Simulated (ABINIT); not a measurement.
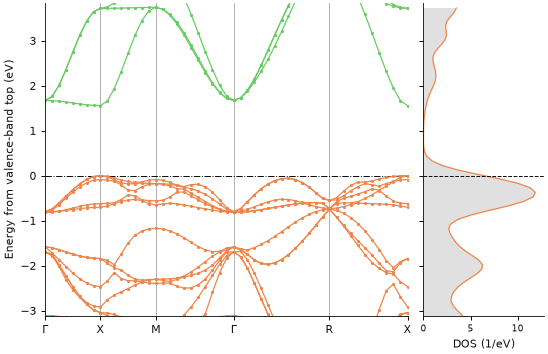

Band structure and density of states. Energies are counted from the top of the valence band. The DOS curve is built from the levels of the k mesh with Gaussians 0.55 eV wide, which also blur the band edges; ripples of that width can come from the mesh.

Which Bravais lattice do the labels of the path belong to?

A simple cubic lattice: the path Γ–X–M–Γ–R–X runs through the special points of its Brillouin zone.

System: cubic perovskite-type NbAgO$_{3}$, space group Pm-3m, 5 atoms in the cell.

Space group Pm-3m (No. 221). a = 4.024 Å, b = 4.024 Å, c = 4.024 Å, α = 90.00°, β = 90.00°, γ = 90.00°
```tsv
atom	site	symmetry	x	y	z
Ag	1b	m-3m	0.5000	0.5000	0.5000
Nb	1a	m-3m	0.0000	0.0000	0.0000
O	3d	4/mm.m	0.0000	0.0000	0.5000
```

Level of theory: TB-mBJ, JTH PAW LDA v2.0, no spin polarisation, no spin-orbit coupling, 7×7×7 k mesh, 762 eV cutoff, Fermi-Dirac smearing of 0.05 eV; code ABINIT 10.8.3 (patched build).

Read off the fundamental gap and say whether it is direct.

A semiconductor. The gap along this path is 1.56 eV and direct: both edges lie at X. At M the top valence band lies only 0.09 eV lower.

Where is the tallest peak of the filled states in the window?

Within the window shown, the tallest peak of the filled states lies 0.4 eV under the valence-band top, at about 12 states per eV and cell.

How many bands meet at the valence-band top?

Two bands meet at the valence-band top at X: it is doubly degenerate (spin aside). The next level lies only 0.09 eV lower.

What are the direct gaps at Γ and X?

The direct gaps are 2.47 eV at Γ and 1.56 eV at X.

The constant c of TB-mBJ comes from the pseudo density here, which moves gaps by up to 0.3 eV between sets of potentials. The PAW data sets were made with another functional. The cell comes from a database of computed structures, and whether it is the stable form of this composition wasn't checked.

The TB-mBJ band structure behind this (5 atoms in its input) took 3.7 min of wall time on 4 MPI ranks of Arm Neoverse V2. Launch command: `mpirun --bind-to none -np 4 abinit run.abi > log 2>&1`. The host was shared with other jobs, which can slow a run.
